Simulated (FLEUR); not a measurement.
## A series of single points on Si

System: Si (I4/mmm, 1 atom in the cell).
Method: Kohn-Sham DFT of a periodic cell, LDA, all-electron, no spin polarisation (FLEUR MaX-R8.1 (later development tree)).

The 5 runs differ only in the geometry, by an even scaling of the cell at fixed fractional positions. The structure derives from a Materials Project entry.

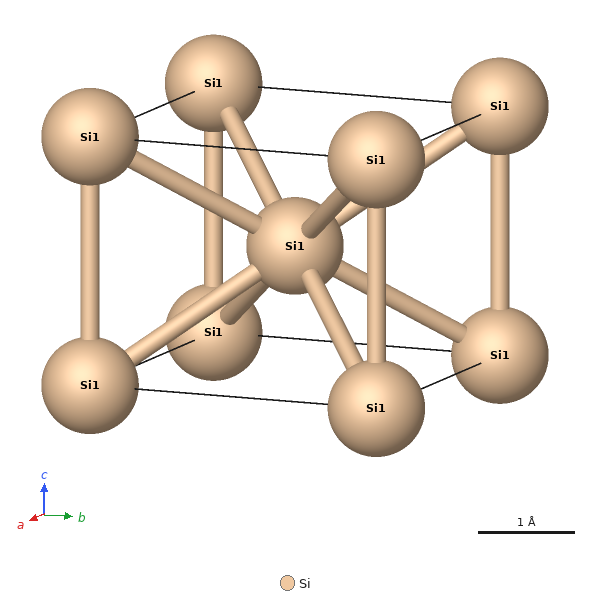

Figure 1. The structure of run 3 (ball-and-stick view of the cell 2 times as large as that of the calculation, set on its symmetry axes, seen slightly off an axis; atoms are numbered from 1 in the order of the input). An atom can appear more than once, as a periodic image.

## Input of run 3
```
<?xml version="1.0" encoding="UTF-8" standalone="no"?>
<fleurInput fleurInputVersion="0.39">
   <comment>
      Si                                                                                                  
   </comment>
   <calculationSetup>
      <cutoffs Kmax="4.34" Gmax="13.4" GmaxXC="13.4" numbands="0"/>
      <scfLoop itmax="60" minDistance="0.00001" maxIterBroyd="15" imix="Anderson" alpha="0.05" precondParam="0.0" spinf="2.0" sdNocoIR="T"/>
      <coreElectrons ctail="T" frcor="F" kcrel="0" coretail_lmax="0"/>
      <xcFunctional name="vwn" relativisticCorrections="F"/>
      <magnetism jspins="1"/>
      <soc l_soc="F" theta="0.0" phi="0.0" spav="F"/>
      <expertModes spex="0" secvar="F"/>
      <geometryOptimization l_f="F" forcealpha="1.0" forcemix="BFGS" epsdisp="0.00001" epsforce="0.00001"/>
      <ldaU l_linMix="F" mixParam="0.05" spinf="1.0"/>
   </calculationSetup>
   <cell>
      <bzIntegration valenceElectrons="12.0" mode="hist" fermiSmearingEnergy="0.00183747">
         <kPointListSelection listName="default-1"/>
         <!-- k-points included here -->
         <xi:include xmlns:xi="http://www.w3.org/2001/XInclude" href="kpts.xml"> </xi:include>
      </bzIntegration>
      <!-- symmetry operations included here -->
      <xi:include xmlns:xi="http://www.w3.org/2001/XInclude" href="sym.xml"> </xi:include>
      <bulkLattice scale="1.0000000000">
         <bravaisMatrix>
            <row-1>   -3.0744236457227805     3.0744236457227805     2.4950618106341991</row-1>
            <row-2>    3.0744236457227805    -3.0744236457227805     2.4950618106341991</row-2>
            <row-3>    3.0744236457227805     3.0744236457227805    -2.4950618106341991</row-3>
         </bravaisMatrix>
      </bulkLattice>
   </cell>
   <atomSpecies>
      <species name="Silicon (Si)" element="Si" atomicNumber="14">
         <mtSphere radius="2.26" gridPoints="763" logIncrement="0.015"/>
         <atomicCutoffs lmax="9" lnonsphr="9"/>
         <electronConfig flipSpins="F">
            <coreConfig>(1s1/2)</coreConfig>
            <valenceConfig>(2s1/2) (2p1/2) (2p3/2) (3s1/2) (3p1/2) (3p3/2)</valenceConfig>
            <stateOccupation state="(3p1/2)" spinUp="0.333333" spinDown="0.333333"/>
            <stateOccupation state="(3p3/2)" spinUp="0.666667" spinDown="0.666667"/>
         </electronConfig>
         <energyParameters s="3" p="3" d="3" f="4"/>
         <lo type="SCLO" l="0" n="2" eDeriv="0"/>
         <lo type="SCLO" l="1" n="2" eDeriv="0"/>
         <lo type="SCLO" l="2" n="3" eDeriv="2"/>
         <lo type="SCLO" l="3" n="4" eDeriv="2"/>
      </species>
   </atomSpecies>
   <atomGroups>
      <atomGroup species="Silicon (Si)">
         <relPos label="                   1">.0000000000 .0000000000 .0000000000</relPos>
         <force calculate="T" relaxXYZ="TTT"/>
      </atomGroup>
   </atomGroups>
   <output dos="F" band="F" slice="F">
      <checks vchk="F" cdinf="F"/>
      <bandDOS minEnergy="-.5*Htr" maxEnergy="0.5*Htr" sigma="0.015" storeEVData="T"/>
      <vacuumDOS vacdos="F" integ="F" star="F" nstars="0" locx1="0.0" locy1="0.0" locx2="0.0" locy2="0.0" nstm="0" tworkf="0.0"/>
      <unfoldingBand unfoldBand="F" supercellX="1" supercellY="1" supercellZ="1"/>
      <plotting iplot="0" polar="F">
         <plot TwoD="T" vec1="  1.0  0.0  0.0" vec2="  0.0  1.0  0.0" vec3="  0.0  0.0  1.0" zero="  0.0  0.0  0.0" file="plot"/>
      </plotting>
      <chargeDensitySlicing numkpt="0" minEigenval="0.0" maxEigenval="0.0" nnne="0" pallst="F"/>
      <specialOutput eonly="F"/>
      <moessbauerParams electricFieldGradient="T" isomerShift="T" coreHyperfine="T" valenceHyperfine="T"/>
      <magneticCircularDichroism mcd="F" energyLo="-10.0" energyUp="0.0"/>
   </output>
  <!-- We include the file relax.xml here to enable relaxations (see documentation) -->
  <xi:include xmlns:xi="http://www.w3.org/2001/XInclude" href="relax.xml"> <xi:fallback/> </xi:include>
</fleurInput>
```

Command:
```bash
inpgen -f crystal.txt -profile fastHighL; fleur_MPI
```

Run 4 has the same physical settings and fractional positions; its lattice vectors (Å) are:
```
  -1.648324    1.648324    1.337705
   1.648324   -1.648324    1.337705
   1.648324    1.648324   -1.337705
```

## Results, with one run withheld

```tsv
run	volume per atom (Å³)	free energy per atom, from the lowest run given (meV)
1	13.140	15.55
2	13.420	6.31
3	13.979	0.00
4	14.538	?
5	14.818	14.77
```

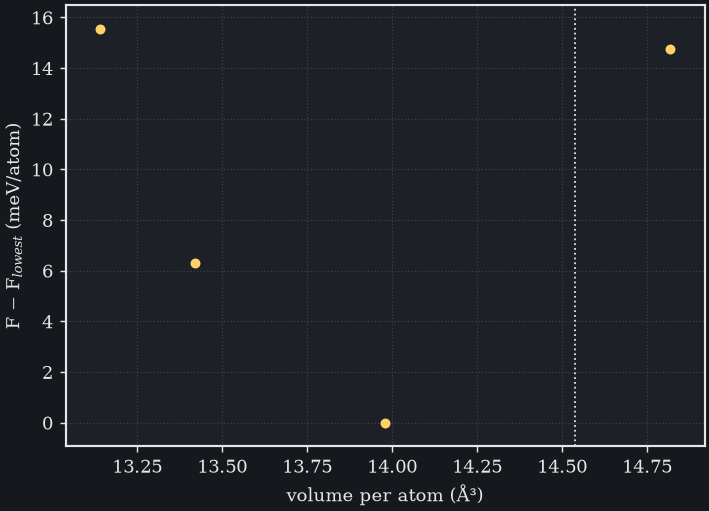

Figure 2. Free energy per atom of the runs given; the dotted line marks run 4.

What should run 4 give?

A quadratic polynomial in V^(−2/3) (the Birch–Murnaghan form), fitted to the 4 runs given, misses them by at most 0.05 meV per atom. With x = V^(−2/3) − 0.17369 Å⁻², it reads F = 0.3342 + 701.8 x + 3.1801e+05 x² (meV per atom). At run 4 it gives 6.99 meV per atom, and the run itself gives 7.15. The fit has its minimum at 13.947 Å³ per atom, where V d²F/dV² gives 96.7 GPa. Cell shape and fractional positions are held, so this is the stiffness under even scaling; the relaxed bulk modulus wasn't computed.

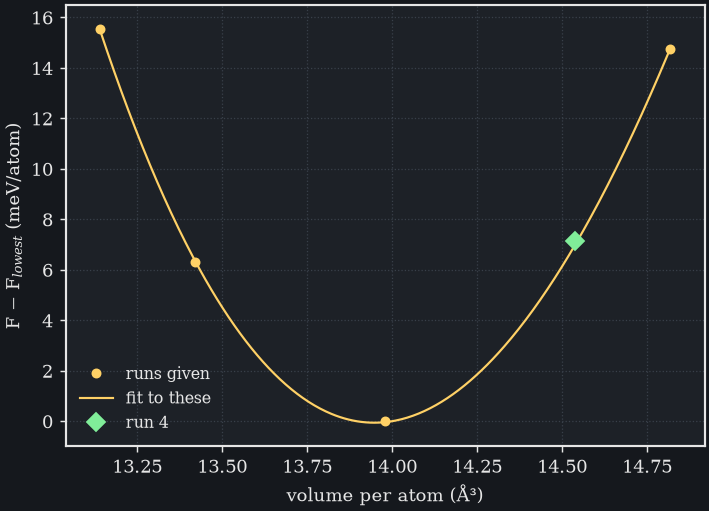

Figure 3. The fit and the withheld run.

## Output (run 4)
```
Welcome to FLEUR        (www.flapw.de)
      MaX-Release 8.1          (www.max-centre.eu)

 ========== k-point set info ==========
 Selected k-point list: default-1
 k-point list type: mesh
 13 x 13 x 13
 Number of k points: 196

 ------------Calculation Setup---------------------------
 Number of MPI-tasks      :            1
 Number of PE/node        :            1
 Number of OMP-threads    :            1
 Most efficient MPI parallelization for:
           1           2           4           7          14          28          49          98         196
 Additional eigenvalue parallelization possible
 Number of basis functions:          172
 Approximate size of matrices (H+S) per k-point:         0.000 GB
 --------------------------------------------------------

 Iteration:     1   Distance:       3.81105690 me/bohr^3

 Iteration:     2   Distance:       3.57329603 me/bohr^3

 Iteration:     3   Distance:       1.09143746 me/bohr^3

 Iteration:     4   Distance:       0.09814879 me/bohr^3

 Iteration:     5   Distance:       0.10421515 me/bohr^3

 Iteration:     6   Distance:       0.00375399 me/bohr^3

 Iteration:     7   Distance:       0.00292569 me/bohr^3

 Iteration:     8   Distance:       0.00039857 me/bohr^3

 Iteration:     9   Distance:       0.00001498 me/bohr^3

 Iteration:    10   Distance:       0.00001531 me/bohr^3

 Iteration:    11   Distance:       0.00000022 me/bohr^3

 ********************************************************************
 Run finished successfully
 Stop message:
   all done
 ********************************************************************
```

Time and hardware: 5 timed runs behind this (LDA equation of state) took 16 to 20 s of wall time each (median 18 s), on one thread of Arm Neoverse V2. The hosts were shared with other jobs, which can slow a run.
